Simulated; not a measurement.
## Geometry relaxation, with input and output: Al$_{4}$Ga$_{13}$N$_{15}$ (charge −1) (part 3 of 3)

Al$_{4}$Ga$_{13}$N$_{15}$ (defect cell, 32 atoms in the cell, total charge −1); DFT PBEsol, scalar-relativistic, plane waves, PAW, spin-polarised; cutoff 420 eV, 2×2×2 k-mesh, Gaussian smearing of 0.01 eV, collinear spins. The structure derives from a Materials Project entry. It belongs to a series of runs on one base structure; here: Ga on a N site (e), charge -1, atoms relaxed at the host's cell.

## Output, continued
```
--- Relaxed structure (4 steps of the walk, 4 accepted, 0 SCFs on fresh bases) ---
  F+E_penalty+E_count = -56443.49781633 eV   max|allowed force component| = 1.216e-2 eV/Å
  atoms:
    - { symbol: Al, position: [-0.006358689874964928, -0.006358689874964928, -0.007273122367052064] }
    - { symbol: Al, position: [0.5, 0.5, 0.03738859129319271] }
    - { symbol: Al, position: [0.5000000000000001, 0.006358689874964938, 0.49908556750791294] }
    - { symbol: Al, position: [0.006358689874964938, 0.5000000000000001, 0.49908556750791294] }
    - { symbol: Ga, position: [0.21363040633059663, 0.21363040633059663, 0.468098483884129] }
    - { symbol: Ga, position: [0.7514326655215041, 0.7514326655215041, 0.5092258883217708] }
    - { symbol: Ga, position: [0.7530721901299305, 0.25952550866369395, 0.0017584299981683038] }
    - { symbol: Ga, position: [0.25952550866369395, 0.7530721901299305, 0.0017584299981683038] }
    - { symbol: Ga, position: [0.24856733447849594, 0.5, 0.2577932228002667] }
    - { symbol: Ga, position: [0.740474491336306, -0.0064533185337634635, 0.24223292133447433] }
    - { symbol: Ga, position: [0.7863695936694033, 0.5, 0.7544680775535324] }
    - { symbol: Ga, position: [0.2469278098700695, 0.006453318533763436, 0.7486862398682378] }
    - { symbol: Ga, position: [0.5, 0.24856733447849597, 0.2577932228002667] }
    - { symbol: Ga, position: [-0.0064533185337634635, 0.740474491336306, 0.24223292133447433] }
    - { symbol: Ga, position: [0.006453318533763436, 0.2469278098700695, 0.7486862398682378] }
    - { symbol: Ga, position: [0.5, 0.7863695936694033, 0.7544680775535324] }
    - { symbol: Ga, position: [0.5, 0.5, 0.7432555486238402] }
    - { symbol: N, position: [-0.0005862303090872767, -0.0005862303090872767, 0.755024625126093] }
    - { symbol: N, position: [0.0005862303090873322, 0.5, 0.25561085543518025] }
    - { symbol: N, position: [0.5, 0.0005862303090873322, 0.25561085543518025] }
    - { symbol: N, position: [0.5, 0.7628809722726343, 0.49248436810180074] }
    - { symbol: N, position: [-0.01921507516235088, 0.24466122182425362, 0.48998957317784175] }
    - { symbol: N, position: [0.019215075162350825, 0.7638762969866045, 0.009204648340192578] }
    - { symbol: N, position: [0.5, 0.25018492348033433, 0.007192333908934215] }
    - { symbol: N, position: [0.7628809722726343, 0.5, 0.49248436810180074] }
    - { symbol: N, position: [0.24466122182425362, -0.01921507516235088, 0.48998957317784175] }
    - { symbol: N, position: [0.25018492348033433, 0.5, 0.007192333908934215] }
    - { symbol: N, position: [0.7638762969866045, 0.019215075162350825, 0.009204648340192578] }
    - { symbol: N, position: [0.23711902772736568, 0.23711902772736568, 0.2296033958291664] }
    - { symbol: N, position: [0.7498150765196657, 0.7498150765196657, 0.2570074104285999] }
    - { symbol: N, position: [0.7553387781757464, 0.23612370301339547, 0.7453283513535883] }
    - { symbol: N, position: [0.23612370301339547, 0.7553387781757464, 0.7453283513535883] }
--- Löwdin populations: 32 sites ---
  site symbol       q [e]    m [muB]
     0     Al      1.9074     0.0022
     1     Al      2.0273     0.1474
     2     Al      1.9074     0.0022
     3     Al      1.9074     0.0022
     4     Ga     12.5219     0.0206
     5     Ga     12.2890     0.0044
     6     Ga     12.2836    -0.0012
     7     Ga     12.2836    -0.0012
     8     Ga     12.2890     0.0044
     9     Ga     12.2836    -0.0012
    10     Ga     12.5219     0.0206
    11     Ga     12.2836    -0.0012
    12     Ga     12.2890     0.0044
    13     Ga     12.2836    -0.0012
    14     Ga     12.2836    -0.0012
    15     Ga     12.5219     0.0206
    16     Ga     13.5503     0.4385
    17      N      5.8037     0.0089
    18      N      5.8037     0.0089
    19      N      5.8037     0.0089
    20      N      5.7788     0.0500
    21      N      5.7906     0.0011
    22      N      5.7906     0.0011
    23      N      5.7857     0.0466
    24      N      5.7788     0.0500
    25      N      5.7906     0.0011
    26      N      5.7857     0.0466
    27      N      5.7906     0.0011
    28      N      5.7788     0.0500
    29      N      5.7857     0.0466
    30      N      5.7906     0.0011
    31      N      5.7906     0.0011
  spilling = 0.002794 (of n_electrons = 257.000000)
```

## File populations.tsv
```
# site	symbol	l	j	q_up	q_dn
# orbitals = lowdin
# n_electrons = 257.000000
# spilling = 0.002794
0	Al	0_3S	-	0.288033	0.287687
0	Al	1_3P	-	0.666804	0.664920
1	Al	0_3S	-	0.307017	0.279558
1	Al	1_3P	-	0.780352	0.660380
2	Al	0_3S	-	0.288033	0.287687
2	Al	1_3P	-	0.666804	0.664920
3	Al	0_3S	-	0.288033	0.287687
3	Al	1_3P	-	0.666804	0.664920
4	Ga	0_4S	-	0.435899	0.435680
4	Ga	1_4P	-	0.848244	0.829421
4	Ga	2_3D	-	4.987092	4.985553
5	Ga	0_4S	-	0.413763	0.411880
5	Ga	1_4P	-	0.744907	0.742782
5	Ga	2_3D	-	4.988044	4.987637
6	Ga	0_4S	-	0.409702	0.410202
6	Ga	1_4P	-	0.743624	0.744387
6	Ga	2_3D	-	4.987879	4.987808
7	Ga	0_4S	-	0.409702	0.410202
7	Ga	1_4P	-	0.743624	0.744387
7	Ga	2_3D	-	4.987879	4.987808
8	Ga	0_4S	-	0.413763	0.411880
8	Ga	1_4P	-	0.744907	0.742782
8	Ga	2_3D	-	4.988044	4.987637
9	Ga	0_4S	-	0.409702	0.410202
9	Ga	1_4P	-	0.743624	0.744387
9	Ga	2_3D	-	4.987879	4.987808
10	Ga	0_4S	-	0.435899	0.435680
10	Ga	1_4P	-	0.848244	0.829421
10	Ga	2_3D	-	4.987092	4.985553
11	Ga	0_4S	-	0.409702	0.410202
11	Ga	1_4P	-	0.743624	0.744387
11	Ga	2_3D	-	4.987879	4.987808
12	Ga	0_4S	-	0.413763	0.411880
12	Ga	1_4P	-	0.744907	0.742782
12	Ga	2_3D	-	4.988044	4.987637
13	Ga	0_4S	-	0.409702	0.410202
13	Ga	1_4P	-	0.743624	0.744387
13	Ga	2_3D	-	4.987879	4.987808
14	Ga	0_4S	-	0.409702	0.410202
14	Ga	1_4P	-	0.743624	0.744387
14	Ga	2_3D	-	4.987879	4.987808
15	Ga	0_4S	-	0.435899	0.435680
15	Ga	1_4P	-	0.848244	0.829421
15	Ga	2_3D	-	4.987092	4.985553
16	Ga	0_4S	-	0.509012	0.504723
16	Ga	1_4P	-	1.509975	1.075266
16	Ga	2_3D	-	4.975422	4.975935
17	N	0_2S	-	0.695603	0.695395
17	N	1_2P	-	2.210656	2.202007
18	N	0_2S	-	0.695603	0.695395
18	N	1_2P	-	2.210656	2.202007
19	N	0_2S	-	0.695603	0.695395
19	N	1_2P	-	2.210656	2.202007
20	N	0_2S	-	0.709174	0.702725
20	N	1_2P	-	2.205224	2.161643
21	N	0_2S	-	0.703343	0.703959
21	N	1_2P	-	2.192469	2.190793
22	N	0_2S	-	0.703343	0.703959
22	N	1_2P	-	2.192469	2.190793
23	N	0_2S	-	0.709463	0.700693
23	N	1_2P	-	2.206653	2.168861
24	N	0_2S	-	0.709174	0.702725
24	N	1_2P	-	2.205224	2.161643
25	N	0_2S	-	0.703343	0.703959
25	N	1_2P	-	2.192469	2.190793
26	N	0_2S	-	0.709463	0.700693
26	N	1_2P	-	2.206653	2.168861
27	N	0_2S	-	0.703343	0.703959
27	N	1_2P	-	2.192469	2.190793
28	N	0_2S	-	0.709174	0.702725
28	N	1_2P	-	2.205224	2.161643
29	N	0_2S	-	0.709463	0.700693
29	N	1_2P	-	2.206653	2.168861
30	N	0_2S	-	0.703343	0.703959
30	N	1_2P	-	2.192469	2.190793
31	N	0_2S	-	0.703343	0.703959
31	N	1_2P	-	2.192469	2.190793
```

## Trajectory as extended XYZ (Å, eV, eV/Å), 4 frames, from step=1 to step=4
```
32
Lattice="-4.4676 4.4676 4.4676 4.4676 -4.4676 4.4676 4.4676 4.4676 -4.4676" Properties=species:S:1:pos:R:3:forces:R:3 step=1 energy=-56443.32904
Al   -0.0270   -0.0270   -0.0188    0.0328   0.0328   0.0335
Al    0.1886    0.1886    4.2790   -0.7769  -0.7769   0.7769
Al    0.0188    4.4407    0.0270   -0.0335   0.0328  -0.0328
Al    4.4407    0.0188    0.0270    0.0328  -0.0335  -0.0328
Ga    2.0793    2.0793   -0.2243    0.3949   0.3949   0.6917
Ga    2.2726    2.2726    4.4489   -0.0327  -0.0327  -0.1233
Ga   -2.2012    2.2217    4.5195    0.0746  -0.1188  -0.0307
Ga    2.2217   -2.2012    4.5195   -0.1188   0.0746  -0.0307
Ga    2.2726    0.0188    2.1950   -0.0327   0.1233   0.0327
Ga   -2.2459    4.4157    2.2012   -0.1188   0.0307  -0.0746
Ga    2.0793    4.6919    2.3883    0.3949  -0.6917  -0.3949
Ga    2.2665    4.4157   -2.2217    0.0746   0.0307   0.1188
Ga    0.0188    2.2726    2.1950    0.1233  -0.0327   0.0327
Ga    4.4157   -2.2459    2.2012    0.0307  -0.1188  -0.0746
Ga    4.4157    2.2665   -2.2217    0.0307   0.0746   0.1188
Ga    4.6919    2.0793    2.3883   -0.6917   0.3949  -0.3949
Ga    3.2849    3.2849    1.1827    0.3710   0.3710  -0.3710
N     3.3739    3.3739   -3.3785    0.0194   0.0194  -0.0379
N     3.3739   -1.0891    1.0938    0.0194   0.0379  -0.0194
N    -1.0891    3.3739    1.0938    0.0379   0.0194  -0.0194
N     3.3702    1.0461    3.4215    0.1431  -0.4396   0.4396
N     3.3738    1.0139   -1.1806    0.0248  -0.2416  -0.2250
N     3.3738   -3.2870    3.4537    0.0248   0.2250   0.2416
N    -1.0945    1.1276    3.3400    0.0126   0.4377  -0.4377
N     1.0461    3.3702    3.4215   -0.4396   0.1431   0.4396
N     1.0139    3.3738   -1.1806   -0.2416   0.0248  -0.2250
N     1.1276   -1.0945    3.3400    0.4377   0.0126  -0.4377
N    -3.2870    3.3738    3.4537    0.2250   0.0248   0.2416
N     1.0461    1.0461    1.0974   -0.4396  -0.4396  -0.1431
N     1.1276    1.1276    5.5621    0.4377   0.4377  -0.0126
N     1.0139    5.6482    1.0939   -0.2416   0.2250  -0.0248
N     5.6482    1.0139    1.0939    0.2250  -0.2416  -0.0248
32
Lattice="-4.4676 4.4676 4.4676 4.4676 -4.4676 4.4676 4.4676 4.4676 -4.4676" Properties=species:S:1:pos:R:3:forces:R:3 step=2 energy=-56443.48146
Al   -0.0360   -0.0360   -0.0297    0.0811   0.0811   0.0757
Al    0.1671    0.1671    4.3005   -0.1865  -0.1865   0.1865
Al    0.0297    4.4316    0.0360   -0.0757   0.0811  -0.0811
Al    4.4316    0.0297    0.0360    0.0811  -0.0757  -0.0811
Ga    2.0925    2.0925   -0.1964   -0.0104  -0.0104   0.1724
Ga    2.2774    2.2774    4.4357   -0.0948  -0.0948   0.0166
Ga   -2.1958    2.2130    4.5192    0.0013  -0.0301  -0.0615
Ga    2.2130   -2.1958    4.5192   -0.0301   0.0013  -0.0615
Ga    2.2774    0.0320    2.1903   -0.0948  -0.0166   0.0948
Ga   -2.2547    4.4160    2.1958   -0.0301   0.0615  -0.0013
Ga    2.0925    4.6640    2.3752   -0.0104  -0.1724   0.0104
Ga    2.2718    4.4160   -2.2130    0.0013   0.0615   0.0301
Ga    0.0320    2.2774    2.1903   -0.0166  -0.0948   0.0948
Ga    4.4160   -2.2547    2.1958    0.0615  -0.0301  -0.0013
Ga    4.4160    2.2718   -2.2130    0.0615   0.0013   0.0301
Ga    4.6640    2.0925    2.3752   -0.1724  -0.0104   0.0104
Ga    3.3056    3.3056    1.1620    0.1339   0.1339  -0.1339
N     3.3722    3.3722   -3.3778    0.0152   0.0152  -0.0445
N     3.3722   -1.0898    1.0955    0.0152   0.0445  -0.0152
N    -1.0898    3.3722    1.0955    0.0445   0.0152  -0.0152
N     3.3788    1.0291    3.4385    0.0538  -0.0885   0.0885
N     3.3654    1.0123   -1.1834    0.0431  -0.0786  -0.0577
N     3.3654   -3.2842    3.4553    0.0431   0.0577   0.0786
N    -1.0808    1.1392    3.3284   -0.0729   0.1885  -0.1885
N     1.0291    3.3788    3.4385   -0.0885   0.0538   0.0885
N     1.0123    3.3654   -1.1834   -0.0786   0.0431  -0.0577
N     1.1392   -1.0808    3.3284    0.1885  -0.0729  -0.1885
N    -3.2842    3.3654    3.4553    0.0577   0.0431   0.0786
N     1.0291    1.0291    1.0888   -0.0885  -0.0885  -0.0538
N     1.1392    1.1392    5.5484    0.1885   0.1885   0.0729
N     1.0123    5.6511    1.1023   -0.0786   0.0577  -0.0431
N     5.6511    1.0123    1.1023    0.0577  -0.0786  -0.0431
32
Lattice="-4.4676 4.4676 4.4676 4.4676 -4.4676 4.4676 4.4676 4.4676 -4.4676" Properties=species:S:1:pos:R:3:forces:R:3 step=3 energy=-56443.49604
Al   -0.0340   -0.0340   -0.0275    0.0207   0.0207   0.0312
Al    0.1635    0.1635    4.3041   -0.0165  -0.0165   0.0165
Al    0.0275    4.4336    0.0340   -0.0312   0.0207  -0.0207
Al    4.4336    0.0275    0.0340    0.0207  -0.0312  -0.0207
Ga    2.0923    2.0923   -0.1864   -0.0371  -0.0371   0.0337
Ga    2.2751    2.2751    4.4359   -0.0266  -0.0266   0.0445
Ga   -2.1958    2.2128    4.5165   -0.0050  -0.0025  -0.0066
Ga    2.2128   -2.1958    4.5165   -0.0025  -0.0050  -0.0066
Ga    2.2751    0.0317    2.1925   -0.0266  -0.0445   0.0266
Ga   -2.2548    4.4188    2.1958   -0.0025   0.0066   0.0050
Ga    2.0923    4.6540    2.3753   -0.0371  -0.0337   0.0371
Ga    2.2719    4.4188   -2.2128   -0.0050   0.0066   0.0025
Ga    0.0317    2.2751    2.1925   -0.0445  -0.0266   0.0266
Ga    4.4188   -2.2548    2.1958    0.0066  -0.0025   0.0050
Ga    4.4188    2.2719   -2.2128    0.0066  -0.0050   0.0025
Ga    4.6540    2.0923    2.3753   -0.0337  -0.0371   0.0371
Ga    3.3145    3.3145    1.1531    0.0306   0.0306  -0.0306
N     3.3724    3.3724   -3.3791    0.0073   0.0073  -0.0172
N     3.3724   -1.0885    1.0952    0.0073   0.0172  -0.0073
N    -1.0885    3.3724    1.0952    0.0172   0.0073  -0.0073
N     3.3757    1.0251    3.4426    0.0297   0.0097  -0.0097
N     3.3669    1.0113   -1.1835    0.0211  -0.0139  -0.0023
N     3.3669   -3.2841    3.4563    0.0211   0.0023   0.0139
N    -1.0819    1.1452    3.3225   -0.0209   0.0520  -0.0520
N     1.0251    3.3757    3.4426    0.0097   0.0297  -0.0097
N     1.0113    3.3669   -1.1835   -0.0139   0.0211  -0.0023
N     1.1452   -1.0819    3.3225    0.0520  -0.0209  -0.0520
N    -3.2841    3.3669    3.4563    0.0023   0.0211   0.0139
N     1.0251    1.0251    1.0919    0.0097   0.0097  -0.0297
N     1.1452    1.1452    5.5496    0.0520   0.0520   0.0209
N     1.0113    5.6512    1.1008   -0.0139   0.0023  -0.0211
N     5.6512    1.0113    1.1008    0.0023  -0.0139  -0.0211
32
Lattice="-4.4676 4.4676 4.4676 4.4676 -4.4676 4.4676 4.4676 4.4676 -4.4676" Properties=species:S:1:pos:R:3:forces:R:3 step=4 energy=-56443.49782
Al   -0.0325   -0.0325   -0.0243   -0.0009  -0.0009   0.0005
Al    0.1670    0.1670    4.3006   -0.0006  -0.0006   0.0006
Al    0.0243    4.4351    0.0325   -0.0005  -0.0009   0.0009
Al    4.4351    0.0243    0.0325   -0.0009  -0.0005   0.0009
Ga    2.0913    2.0913   -0.1824   -0.0028  -0.0028   0.0059
Ga    2.2750    2.2750    4.4392   -0.0020  -0.0020   0.0037
Ga   -2.1971    2.2128    4.5161   -0.0075  -0.0045   0.0073
Ga    2.2128   -2.1971    4.5161   -0.0045  -0.0075   0.0073
Ga    2.2750    0.0284    2.1926   -0.0020  -0.0037   0.0020
Ga   -2.2548    4.4192    2.1971   -0.0045  -0.0073   0.0075
Ga    2.0913    4.6501    2.3763   -0.0028  -0.0059   0.0028
Ga    2.2705    4.4192   -2.2128   -0.0075  -0.0073   0.0045
Ga    0.0284    2.2750    2.1926   -0.0037  -0.0020   0.0020
Ga    4.4192   -2.2548    2.1971   -0.0073  -0.0045   0.0075
Ga    4.4192    2.2705   -2.2128   -0.0073  -0.0075   0.0045
Ga    4.6501    2.0913    2.3763   -0.0059  -0.0028   0.0028
Ga    3.3206    3.3206    1.1470    0.0000   0.0000   0.0000
N     3.3732    3.3732   -3.3784    0.0056   0.0056   0.0025
N     3.3732   -1.0892    1.0945    0.0056  -0.0025  -0.0056
N    -1.0892    3.3732    1.0945   -0.0025   0.0056  -0.0056
N     3.3747    1.0258    3.4418   -0.0057   0.0122  -0.0122
N     3.3680    1.0102   -1.1819    0.0023  -0.0001  -0.0042
N     3.3680   -3.2857    3.4574    0.0023   0.0042   0.0001
N    -1.0839    1.1482    3.3194    0.0078   0.0064  -0.0064
N     1.0258    3.3747    3.4418    0.0122  -0.0057  -0.0122
N     1.0102    3.3680   -1.1819   -0.0001   0.0023  -0.0042
N     1.1482   -1.0839    3.3194    0.0064   0.0078  -0.0064
N    -3.2857    3.3680    3.4574    0.0042   0.0023   0.0001
N     1.0258    1.0258    1.0929    0.0122   0.0122   0.0057
N     1.1482    1.1482    5.5516    0.0064   0.0064  -0.0078
N     1.0102    5.6495    1.0996   -0.0001   0.0042  -0.0023
N     5.6495    1.0102    1.0996    0.0042  -0.0001  -0.0023
```

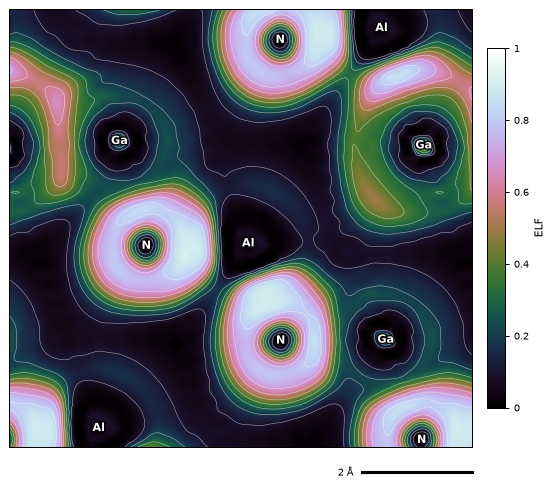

*Electron localisation function on the (010) plane of the calculation cell.*

Atoms in the plane: Al, Ga and N. Al–N (1.87 Å): the ELF is about 0.90 at the midpoint. Ga–N (1.91 Å): the ELF is about 0.50 at the midpoint. Ga–N (1.94 Å): the ELF is about 0.45 at the midpoint. In a PAW calculation such maps are meaningful between the atoms, not at the nuclei.

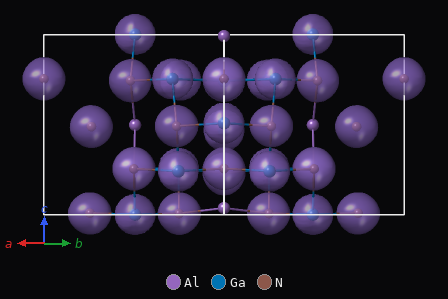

*Isosurface of the valence electron density at 1 e/Å³ (purple), seen along [110]. Sticks mark near contacts. The outline is the calculation cell.*

At this value the density breaks into separate islands; it holds about 65 % of the electrons treated as valence (semicore included). It is pinched off along the Al–N (1.87 Å), Ga–N (1.91 Å), Ga–Ga (2.19 Å) and Ga–N (1.95 Å) contacts. On the grid the lowest density along these lines, outside the cores, is 0.59 e/Å³ (Al–N, 1.87 Å), 0.77 e/Å³ (Ga–N, 1.91 Å), 0.64 e/Å³ (Ga–Ga, 2.19 Å) and 0.72 e/Å³ (Ga–N, 1.95 Å).

## Key numbers

```json
{"quantity": "outcome", "value": "converged"}
{"quantity": "electrons treated", "value": "257"}
{"quantity": "free energy", "value": "−56443.4978 eV"}
{"quantity": "Fermi energy", "value": "11.306 eV"}
{"quantity": "gap on the k-point mesh", "value": "0.25 eV"}
{"quantity": "net moment of the cell", "value": "1.00 μB"}
{"quantity": "integrated absolute moment", "value": "1.06 μB"}
{"quantity": "final volume", "value": "356.69 Å³"}
{"quantity": "largest force (length of the vector) at the end", "value": "0.018 eV/Å"}
{"quantity": "wall time", "value": "71 s (CPU time 4.6 min)"}
{"quantity": "peak memory", "value": "1.4 GiB"}
```

## Remarks

The cell is charged and computed with a neutralising background, so its energy and pressure depend on the cell and aren't those of a real crystal. The mesh needn't hold the band edges, so the true gap of this method can differ. The k-point mesh may be coarse for a cell of this size, so the results may not be converged.

Hardware used: 4 threads of Arm Neoverse V1. The machine was shared with other jobs. The program was a development build.
